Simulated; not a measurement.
Geometry relaxation of Mo12S24F (part 1 of 4)

- system: Mo12S24F (defect cell, 37 atoms in the cell)
- method: DFT PBE+D3(BJ), scalar-relativistic, plane waves, PAW, spin-polarised

The structure derives from a Materials Project entry. It belongs to a series of runs on one base structure; here: F interstitial, charge +0, atoms relaxed at the host's cell. Figures and captions count atoms from 1; the log counts them from 0 in places.

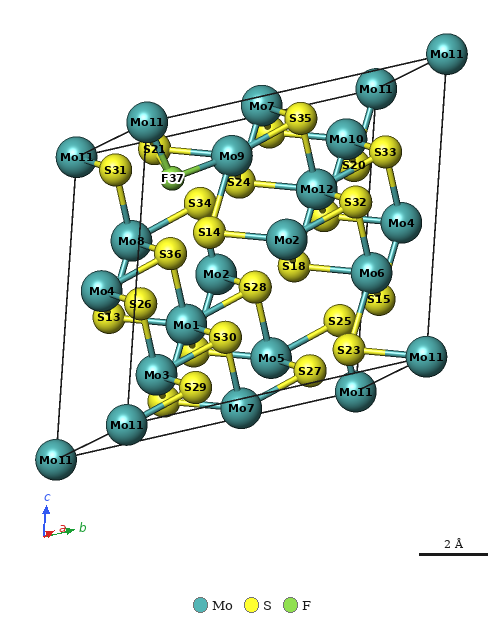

Fig. 1: The starting structure (ball-and-stick view of the cell of the calculation, seen at an oblique angle; atoms are numbered from 1 in the order of the input).

## The input
```yaml
crystal:
  lattice:
    - [-3.1495043331, 5.4551015236, -6.6457095426]
    - [6.2990086662, 0.0, -6.6457095426]
    - [-3.1495043331, -5.4551015236, -6.6457095426]
  atoms:
    - { symbol: Mo, position: [0.3333333333, 0.3333333333, 0.3333333333] }
    - { symbol: Mo, position: [0.0, 0.5, 0.5] }
    - { symbol: Mo, position: [0.6666666667, 0.1666666667, 0.1666666667] }
    - { symbol: Mo, position: [0.5, 0.0, 0.5] }
    - { symbol: Mo, position: [0.1666666667, 0.6666666667, 0.1666666667] }
    - { symbol: Mo, position: [0.8333333333, 0.8333333333, 0.3333333333] }
    - { symbol: Mo, position: [0.5, 0.5, 0.0] }
    - { symbol: Mo, position: [0.1666666667, 0.1666666667, 0.6666666667], spin: 0.143 }
    - { symbol: Mo, position: [0.8333333333, 0.3333333333, 0.8333333333], spin: 0.143 }
    - { symbol: Mo, position: [0.3333333333, 0.8333333333, 0.8333333333] }
    - { symbol: Mo, position: [0.0, 0.0, 0.0], spin: 0.143 }
    - { symbol: Mo, position: [0.6666666667, 0.6666666667, 0.6666666667] }
    - { symbol: S, position: [0.2547475151, 0.0880808484, 0.4214141818] }
    - { symbol: S, position: [0.9214141818, 0.2547475151, 0.5880808484], spin: 0.143 }
    - { symbol: S, position: [0.5880808484, 0.9214141818, 0.2547475151] }
    - { symbol: S, position: [0.4214141818, 0.7547475151, 0.5880808484] }
    - { symbol: S, position: [0.0880808484, 0.4214141818, 0.2547475151] }
    - { symbol: S, position: [0.7547475151, 0.5880808484, 0.4214141818] }
    - { symbol: S, position: [0.4214141818, 0.2547475151, 0.0880808484] }
    - { symbol: S, position: [0.0880808484, 0.9214141818, 0.7547475151], spin: 0.143 }
    - { symbol: S, position: [0.7547475151, 0.0880808484, 0.9214141818], spin: 0.143 }
    - { symbol: S, position: [0.2547475151, 0.5880808484, 0.9214141818] }
    - { symbol: S, position: [0.9214141818, 0.7547475151, 0.0880808484] }
    - { symbol: S, position: [0.5880808484, 0.4214141818, 0.7547475151] }
    - { symbol: S, position: [0.0785858182, 0.9119191516, 0.2452524849] }
    - { symbol: S, position: [0.7452524849, 0.0785858182, 0.4119191516] }
    - { symbol: S, position: [0.4119191516, 0.7452524849, 0.0785858182] }
    - { symbol: S, position: [0.2452524849, 0.5785858182, 0.4119191516] }
    - { symbol: S, position: [0.9119191516, 0.2452524849, 0.0785858182] }
    - { symbol: S, position: [0.5785858182, 0.4119191516, 0.2452524849] }
    - { symbol: S, position: [0.2452524849, 0.0785858182, 0.9119191516] }
    - { symbol: S, position: [0.9119191516, 0.7452524849, 0.5785858182] }
    - { symbol: S, position: [0.5785858182, 0.9119191516, 0.7452524849] }
    - { symbol: S, position: [0.0785858182, 0.4119191516, 0.7452524849] }
    - { symbol: S, position: [0.7452524849, 0.5785858182, 0.9119191516] }
    - { symbol: S, position: [0.4119191516, 0.2452524849, 0.5785858182] }
    - { symbol: F, position: [0.9523809524, 0.1086309524, 0.7961309524], spin: 0.143 }
  host:
    lattice:
      - [3.1495043331, 0.0, 0.0]
      - [-1.5747521666, 2.7275507618, 0.0]
      - [0.0, 0.0, 6.6457095426]
    atoms:
      - { symbol: Mo, position: [0.0, 0.0, 0.0] }
      - { symbol: S, position: [0.3333333333, 0.6666666667, 0.2357574547] }
      - { symbol: S, position: [0.3333333333, 0.6666666667, 0.7642425453] }
basis:
  ecutwfc: 420
  xc_grid: 2
kpoints:
  mp_grid: { grid: [2, 2, 2], shift: [0.5, 0.5, 0.5] }
hamiltonian:
  xc: pbe
  dispersion: d3bj
scf:
  occupations: { method: gaussian, width: 0.01 }
output:
  forces: true
  stress: false
  eigenvalues: true
  populations: true
  charged_corrections:
    defect_position: [0.95238095, 0.10863095, 0.79613095]
    epsilon: [[14.1213, 0.0, 0.0], [0.0, 14.1213, 0.0], [0.0, 0.0, 4.6965]]
magnetization:
  spin_polarized: true
relax:
  adjacent_minimum: "off"
  f_tol: 0.025
  max_steps: 45
```

Run on 4 threads of AMD EPYC (Zen 5), 64 GiB of memory available, shared host.

Command:
```bash
dft run input.yaml --threads 4 --pin off --max-ram 10240MiB --backend cpu --events-out ev --progress --plain --runs-dir out
```

## The program's output
```
Engine: dft, x86_64-unknown-linux-gnu
Pseudopotentials: kind: paw
Pseudopotential: Mo, paw, valence charge 14, recommended cutoff 420 eV (normal), Mo.paw
Pseudopotential: S, paw, valence charge 6, recommended cutoff 420 eV (normal), S.paw
Pseudopotential: F, paw, valence charge 7, recommended cutoff 420 eV (normal), F.paw
Functional definition: PBE
  parameter kappa = 0.804
  parameter beta = 0.06672455060314922
  exchange = pbe_x(kappa = kappa, mu = beta*pi^2/3)
  correlation = pbe_c(beta = beta)
Crystal: 37 atoms, lattice volume = 685.074 Å³
Basis set: ecut = 420 eV, 13397 PW (Γ), exchange–correlation on 128×128×128 points (8 copies of the dense FFT grid, shifted against one another)
Bands: 198, of which v1, the nominal top of the filled ones, is band 160 counted from 1 (159 counted from 0)
Symmetry: 1 space group operations
Space group: P1 (ITA 1), of the structure as read, at distance tolerance 8.8e-5 Å
Magnetic group: BNS 1.1 (UNI 1), of the structure as read, at distance tolerance 8.8e-5 Å
k-points: 4 of 8 (time reversal used)
Non-local potential: Mo, projectors of the file, l = 0: 3, l = 1: 2, l = 2: 2, l = 3: 1
Non-local potential: S, projectors of the file, l = 0: 2, l = 1: 2, l = 2: 2
Non-local potential: F, projectors of the file, l = 0: 2, l = 1: 2, l = 2: 1
PAW form: soft (Blöchl's): semilocal exchange-correlation on the pseudo side does not see the compensation charge
PAW one-centre angular grid: Mo, 590 points (default); XC on 64 Gauss nodes
PAW one-centre angular grid: S, 110 points (default); XC on 64 Gauss nodes
PAW one-centre angular grid: F, 110 points (default); XC on 64 Gauss nodes
Initial density: superposition of atomic densities (chi_scale 0.1, normalization cell, long waves kept (reshape's long-wave potential 0.58 eV rms))
Starting moments: Σ|m| = 1.001 μB on 7 of 37 sites
Initial wavefunctions: pseudopotential atomic-orbital guess
Functional: x = pbe(κ = 0.804, μ = 0.2195149727645171), c = pbe(β = 0.06672455060314922)
SCF iter   1: F=—  HF=-81990.682287 eV  |F-HF|=—  |Δ(HF+E_count)|=         —  Δρ=6.08e-2 (↑6.08e-2 ↓5.78e-2)  dr2=2.07e2  dr2_m=3.00e-2  M=0.000 μB ∫|m|=0.491 μB  β_m=0.30  ethr=3.10e-3  ⟨swp⟩=6.8  Hψ=6747  notcnv=0  defer=24
Mixer restart at iter 1: flushing history
preconditioner: auto → Resta (q_TF=auto, 2.402 Å⁻¹)  ε∞=7.1  [insulator: Δε(μ)=0.116 eV  Ē_g=8.590 eV  σ=0.010 eV  W_gap=1.00  n_scr=160 (ndim 8)  ℏωp=21.2 eV  f_vac=0.055  D(μ)=0.00/eV (n_scr^D=0)  ε∞_Penn≈7.1]
spin=Collinear: Resta preconditioning applied to the charge; magnetization (m = ρ↑ − ρ↓) channel mixes plain (no charge-response kernel on spin).
SCF iter   2: F=—  HF=-81969.841105 eV  |F-HF|=—  |Δ(HF+E_count)|=    2.08e1  Δρ=2.35e-2 (↑2.30e-2 ↓2.35e-2)  dr2=3.24e1  dr2_m=4.00e-2  M=1.000 μB ∫|m|=1.025 μB  β_m=0.37  ethr=3.10e-3  ⟨swp⟩=4.0  Hψ=4246  notcnv=0  defer=270
SCF iter   3: F=—  HF=-81964.953661 eV  |F-HF|=—  |Δ(HF+E_count)|=    4.89e0  Δρ=1.16e-2 (↑1.14e-2 ↓1.16e-2)  dr2=5.63e0  dr2_m=1.76e-2  M=1.000 μB ∫|m|=1.054 μB  β_m=0.48  ethr=3.10e-3  ⟨swp⟩=4.5  Hψ=2708  notcnv=0  defer=235
SCF iter   4: F=—  HF=-81965.545797 eV  |F-HF|=—  |Δ(HF+E_count)|=   5.92e-1  Δρ=6.18e-3 (↑5.87e-3 ↓6.18e-3)  dr2=1.19e0  dr2_m=4.45e-3  M=1.000 μB ∫|m|=1.101 μB  β_m=0.55  ethr=1.77e-3  ⟨swp⟩=3.8  Hψ=2862  notcnv=0  defer=239
SCF iter   5: F=—  HF=-81966.092153 eV  |F-HF|=—  |Δ(HF+E_count)|=   5.46e-1  Δρ=3.05e-3 (↑2.69e-3 ↓3.05e-3)  dr2=3.63e-1  dr2_m=1.46e-3  M=1.000 μB ∫|m|=1.147 μB  β_m=0.58  ethr=3.74e-4  ⟨swp⟩=4.8  Hψ=2463  notcnv=0  defer=239
SCF iter   6: F=—  HF=-81966.190414 eV  |F-HF|=—  |Δ(HF+E_count)|=   9.83e-2  Δρ=1.33e-3 (↑1.23e-3 ↓1.33e-3)  dr2=9.67e-2  dr2_m=4.17e-4  M=1.000 μB ∫|m|=1.188 μB  β_m=0.64  ethr=1.14e-4  ⟨swp⟩=4.9  Hψ=2738  notcnv=0  defer=240
SCF iter   7: F=—  HF=-81966.203505 eV  |F-HF|=—  |Δ(HF+E_count)|=         —  Δρ=9.43e-4 (↑9.13e-4 ↓9.43e-4)  dr2=5.28e-2  dr2_m=3.16e-4  M=1.000 μB ∫|m|=1.230 μB  β_m=0.64  ethr=3.03e-5  ⟨swp⟩=5.2  Hψ=2593  notcnv=0  defer=248
Mixer restart at iter 7: flushing history
SCF iter   8: F=—  HF=-81966.211893 eV  |F-HF|=—  |Δ(HF+E_count)|=   8.39e-3  Δρ=1.02e-3 (↑1.02e-3 ↓1.02e-3)  dr2=7.68e-2  dr2_m=1.11e-4  M=1.000 μB ∫|m|=1.243 μB  β_m=0.50  ethr=1.65e-5  ⟨swp⟩=5.0  Hψ=3085  notcnv=0  defer=246
SCF iter   9: F=—  HF=-81966.206014 eV  |F-HF|=—  |Δ(HF+E_count)|=   5.88e-3  Δρ=3.26e-4 (↑3.10e-4 ↓3.26e-4)  dr2=5.56e-3  dr2_m=8.24e-5  M=1.000 μB ∫|m|=1.245 μB  β_m=0.42  ethr=1.65e-5  ⟨swp⟩=5.9  Hψ=2156  notcnv=0  defer=243
SCF iter  10: F=—  HF=-81966.209608 eV  |F-HF|=—  |Δ(HF+E_count)|=   3.59e-3  Δρ=2.11e-4 (↑2.09e-4 ↓2.11e-4)  dr2=2.38e-3  dr2_m=1.66e-5  M=1.000 μB ∫|m|=1.253 μB  β_m=0.54  ethr=1.74e-6  ⟨swp⟩=2.5  Hψ=2417  notcnv=0  defer=242
SCF iter  11: F=—  HF=-81966.211193 eV  |F-HF|=—  |Δ(HF+E_count)|=   1.59e-3  Δρ=7.63e-5 (↑7.42e-5 ↓7.63e-5)  dr2=2.17e-4  dr2_m=2.76e-6  M=1.000 μB ∫|m|=1.264 μB  β_m=0.64  ethr=7.47e-7  ⟨swp⟩=2.0  Hψ=2540  notcnv=0  defer=242
SCF iter  12: F=—  HF=-81966.211397 eV  |F-HF|=—  |Δ(HF+E_count)|=   2.04e-4  Δρ=5.17e-5 (↑4.83e-5 ↓5.17e-5)  dr2=1.29e-4  dr2_m=7.64e-7  M=1.000 μB ∫|m|=1.264 μB  β_m=0.59  ethr=6.80e-8  ⟨swp⟩=2.0  Hψ=2476  notcnv=0  defer=242
SCF iter  13: F=—  HF=-81966.211438 eV  |F-HF|=—  |Δ(HF+E_count)|=   4.12e-5  Δρ=2.16e-5 (↑2.02e-5 ↓2.16e-5)  dr2=1.86e-5  dr2_m=3.06e-7  M=1.000 μB ∫|m|=1.264 μB  β_m=0.66  ethr=4.05e-8  ⟨swp⟩=2.0  Hψ=2324  notcnv=0  defer=242
SCF iter  14: F=—  HF=-81966.211455 eV  |F-HF|=—  |Δ(HF+E_count)|=   1.72e-5  Δρ=1.89e-5 (↑1.89e-5 ↓1.62e-5)  dr2=9.82e-6  dr2_m=5.33e-8  M=1.000 μB ∫|m|=1.263 μB  β_m=0.61  ethr=4.90e-9  ⟨swp⟩=12.2  Hψ=8106  notcnv=0
SCF iter  15: F=-81966.211456 eV  HF=-81966.211456 eV  |F-HF|=8.56e-8  |Δ(HF+E_count)|=   8.61e-7  Δρ=5.83e-6 (↑5.83e-6 ↓4.45e-6)  dr2=7.65e-7  dr2_m=1.45e-8  M=1.000 μB ∫|m|=1.263 μB  ethr=3.08e-9  ⟨swp⟩=4.0  Hψ=4639  notcnv=0
SCF 1 converged in 15 iterations: F = -81966.211456 eV  dr2 = 7.65e-7
  greatest PAW one-centre occupation: 0.998 electrons in one spin orbital (limit 2), on the Mo atom at site 10 (counted from 0), in its partial waves of l = 0
relax step   1: F+E_penalty+E_count = -81966.21145620 eV  Δ(F+E_penalty+E_count) = +0.000e0 eV  max|allowed force component| = 6.870e0 eV/Å  Δτ_max = 0.0000 Å  (15 SCF iters, dr2 threshold 1.56e-5 eV, accepted)
Initial density: handed on by an earlier stage of this run
Starting moments: Σ|m| = 1.001 μB on 7 of 37 sites; this step starts from the density that it was given
Initial wavefunctions: those handed on with the density
iter 1 solved again at ethr=2.50e-4 eV; its pass at ethr=3.10e-3 eV (dr2=7.97e-1 eV) is discarded
SCF iter   1: F=—  HF=-81969.427689 eV  |F-HF|=—  |Δ(HF+E_count)|=         —  Δρ=6.80e-3 (↑6.23e-3 ↓6.80e-3)  dr2=8.00e-1  dr2_m=1.82e-2  M=1.000 μB ∫|m|=1.287 μB  β_m=0.30  ethr=2.50e-4  ⟨swp⟩=1.0  Hψ=6390  notcnv=0  defer=260
preconditioner: auto → Resta (q_TF=auto, 2.402 Å⁻¹)  ε∞=8.2  [insulator: Δε(μ)=0.190 eV  Ē_g=7.866 eV  σ=0.010 eV  W_gap=1.00  n_scr=160 (ndim 8)  ℏωp=21.1 eV  f_vac=0.089  D(μ)=0.00/eV (n_scr^D=0)  ε∞_Penn≈8.2]
spin=Collinear: Resta preconditioning applied to the charge; magnetization (m = ρ↑ − ρ↓) channel mixes plain (no charge-response kernel on spin).
SCF iter   2: F=—  HF=-81969.413257 eV  |F-HF|=—  |Δ(HF+E_count)|=   1.44e-2  Δρ=4.94e-3 (↑4.53e-3 ↓4.94e-3)  dr2=3.64e-1  dr2_m=9.97e-3  M=1.000 μB ∫|m|=1.294 μB  β_m=0.62  ethr=2.50e-4  ⟨swp⟩=1.9  Hψ=1593  notcnv=0  defer=262
SCF iter   3: F=—  HF=-81969.428069 eV  |F-HF|=—  |Δ(HF+E_count)|=   1.48e-2  Δρ=1.64e-3 (↑1.59e-3 ↓1.64e-3)  dr2=1.29e-1  dr2_m=5.34e-4  M=1.000 μB ∫|m|=1.318 μB  β_m=0.55  ethr=1.14e-4  ⟨swp⟩=2.5  Hψ=2441  notcnv=0  defer=262
SCF iter   4: F=—  HF=-81969.418318 eV  |F-HF|=—  |Δ(HF+E_count)|=   9.75e-3  Δρ=4.71e-4 (↑4.71e-4 ↓4.65e-4)  dr2=7.16e-3  dr2_m=7.78e-5  M=1.000 μB ∫|m|=1.325 μB  β_m=0.60  ethr=4.04e-5  ⟨swp⟩=2.1  Hψ=1956  notcnv=0  defer=260
SCF iter   5: F=—  HF=-81969.420672 eV  |F-HF|=—  |Δ(HF+E_count)|=   2.35e-3  Δρ=2.45e-4 (↑2.45e-4 ↓2.20e-4)  dr2=2.32e-3  dr2_m=1.48e-5  M=1.000 μB ∫|m|=1.328 μB  β_m=0.61  ethr=2.24e-6  ⟨swp⟩=2.0  Hψ=2333  notcnv=0  defer=260
SCF iter   6: F=—  HF=-81969.421237 eV  |F-HF|=—  |Δ(HF+E_count)|=   5.65e-4  Δρ=8.49e-5 (↑8.18e-5 ↓8.49e-5)  dr2=2.62e-4  dr2_m=1.91e-6  M=1.000 μB ∫|m|=1.330 μB  β_m=0.70  ethr=7.26e-7  ⟨swp⟩=2.0  Hψ=2376  notcnv=0  defer=260
SCF iter   7: F=—  HF=-81969.421337 eV  |F-HF|=—  |Δ(HF+E_count)|=   9.92e-5  Δρ=4.32e-5 (↑4.32e-5 ↓4.02e-5)  dr2=5.07e-5  dr2_m=1.47e-7  M=1.000 μB ∫|m|=1.331 μB  β_m=0.75  ethr=8.23e-8  ⟨swp⟩=2.0  Hψ=2476  notcnv=0  defer=260
SCF iter   8: F=-81969.421345 eV  HF=-81969.421375 eV  |F-HF|=3.00e-5  |Δ(HF+E_count)|=   3.86e-5  Δρ=2.53e-5 (↑2.53e-5 ↓2.53e-5)  dr2=4.74e-5  dr2_m=2.32e-8  M=1.000 μB ∫|m|=1.331 μB  ethr=1.59e-8  ⟨swp⟩=9.5  Hψ=6681  notcnv=0
SCF 2 converged in 8 iterations: F = -81969.421345 eV  dr2 = 4.74e-5
[... from here on the iterations of each SCF are left out, up to the last one ...]
relax step   2: F+E_penalty+E_count = -81969.42134516 eV  Δ(F+E_penalty+E_count) = -3.210e0 eV  max|allowed force component| = 2.903e0 eV/Å  Δτ_max = 0.1943 Å  (8 SCF iters, dr2 threshold 1.00e-4 eV, accepted)
[... from here on the SCF iterations and repeated set-up lines of each step are left out, up to the last step ...]
SCF 3 converged in 9 iterations: F = -81970.152466 eV  dr2 = 5.72e-5
relax step   3: F+E_penalty+E_count = -81970.15246649 eV  Δ(F+E_penalty+E_count) = -7.311e-1 eV  max|allowed force component| = 1.581e0 eV/Å  Δτ_max = 0.1299 Å  (9 SCF iters, dr2 threshold 1.00e-4 eV, accepted)
SCF 4 converged in 8 iterations: F = -81970.591286 eV  dr2 = 7.68e-5
relax step   4: F+E_penalty+E_count = -81970.59128597 eV  Δ(F+E_penalty+E_count) = -4.388e-1 eV  max|allowed force component| = 1.346e0 eV/Å  Δτ_max = 0.2000 Å  (8 SCF iters, dr2 threshold 1.00e-4 eV, accepted)
SCF 5 converged in 11 iterations: F = -81970.848191 eV  dr2 = 3.37e-5
relax step   5: F+E_penalty+E_count = -81970.84819064 eV  Δ(F+E_penalty+E_count) = -2.569e-1 eV  max|allowed force component| = 7.177e-1 eV/Å  Δτ_max = 0.1951 Å  (11 SCF iters, dr2 threshold 1.00e-4 eV, accepted)
SCF 6 converged in 9 iterations: F = -81971.030159 eV  dr2 = 6.39e-5
relax step   6: F+E_penalty+E_count = -81971.03015882 eV  Δ(F+E_penalty+E_count) = -1.820e-1 eV  max|allowed force component| = 3.834e-1 eV/Å  Δτ_max = 0.2000 Å  (9 SCF iters, dr2 threshold 1.00e-4 eV, accepted)
SCF 7 converged in 9 iterations: F = -81971.134742 eV  dr2 = 2.29e-5
relax step   7: F+E_penalty+E_count = -81971.13474209 eV  Δ(F+E_penalty+E_count) = -1.046e-1 eV  max|allowed force component| = 1.343e-1 eV/Å  Δτ_max = 0.2000 Å  (9 SCF iters, dr2 threshold 4.18e-5 eV, accepted)
SCF 8 converged in 10 iterations: F = -81971.148758 eV  dr2 = 8.55e-7
relax step   8: F+E_penalty+E_count = -81971.14875753 eV  Δ(F+E_penalty+E_count) = -1.402e-2 eV  max|allowed force component| = 9.880e-3 eV/Å  Δτ_max = 0.0945 Å  (10 SCF iters, dr2 threshold 2.21e-6 eV, accepted)
iter 1 solved again at ethr=9.27e-11 eV; its pass at ethr=3.10e-3 eV (dr2=2.96e-7 eV) is discarded
SCF iter   1: F=—  HF=-81971.148758 eV  |F-HF|=—  |Δ(HF+E_count)|=         —  Δρ=2.71e-6 (↑2.69e-6 ↓2.71e-6)  dr2=2.93e-7  dr2_m=1.03e-10  M=1.000 μB ∫|m|=1.315 μB  β_m=0.65  ethr=9.27e-11  ⟨swp⟩=1.0  Hψ=3712  notcnv=0
preconditioner: auto → Resta (q_TF=auto, 2.402 Å⁻¹)  ε∞=8.2  [insulator: Δε(μ)=0.223 eV  Ē_g=7.846 eV  σ=0.010 eV  W_gap=1.00  n_scr=160 (ndim 8)  ℏωp=21.1 eV  f_vac=0.085  D(μ)=0.00/eV (n_scr^D=0)  ε∞_Penn≈8.2]
spin=Collinear: Resta preconditioning applied to the charge; magnetization (m = ρ↑ − ρ↓) channel mixes plain (no charge-response kernel on spin).
SCF iter   2: F=—  HF=-81971.148758 eV  |F-HF|=—  |Δ(HF+E_count)|=   8.01e-8  Δρ=1.56e-6 (↑1.56e-6 ↓1.54e-6)  dr2=1.65e-7  dr2_m=3.37e-11  M=1.000 μB ∫|m|=1.315 μB  β_m=0.47  ethr=9.19e-11  ⟨swp⟩=2.0  Hψ=2475  notcnv=0
SCF iter   3: F=—  HF=-81971.148758 eV  |F-HF|=—  |Δ(HF+E_count)|=   2.40e-8  Δρ=9.28e-7 (↑9.28e-7 ↓9.09e-7)  dr2=6.99e-8  dr2_m=1.97e-11  M=1.000 μB ∫|m|=1.315 μB  β_m=0.62  ethr=5.19e-11  ⟨swp⟩=2.0  Hψ=2260  notcnv=0
SCF iter   4: F=—  HF=-81971.148758 eV  |F-HF|=—  |Δ(HF+E_count)|=   6.56e-8  Δρ=1.37e-6 (↑1.37e-6 ↓1.29e-6)  dr2=1.25e-7  dr2_m=6.11e-11  M=1.000 μB ∫|m|=1.315 μB  β_m=0.57  ethr=2.19e-11  ⟨swp⟩=2.0  Hψ=2476  notcnv=0
SCF iter   5: F=-81971.148758 eV  HF=-81971.148758 eV  |F-HF|=2.78e-9  |Δ(HF+E_count)|=   7.33e-9  Δρ=3.65e-7 (↑3.65e-7 ↓3.25e-7)  dr2=7.55e-9  dr2_m=1.41e-11  M=1.000 μB ∫|m|=1.315 μB  ethr=2.19e-11  ⟨swp⟩=2.0  Hψ=4339  notcnv=0
SCF 9 converged in 5 iterations: F = -81971.148758 eV  dr2 = 7.55e-9
relax step   9: F+E_penalty+E_count = -81971.14875815 eV  Δ(F+E_penalty+E_count) = -6.253e-7 eV  max|allowed force component| = 9.719e-3 eV/Å  Δτ_max = 0.0000 Å  (5 SCF iters, accepted)
```

The PBE+D3(BJ) relaxation behind this (37 atoms in its input) took 2.7 min of wall time on 4 threads of AMD EPYC 9R45 (Zen 5). The machine was shared with other jobs. The program was a development build.
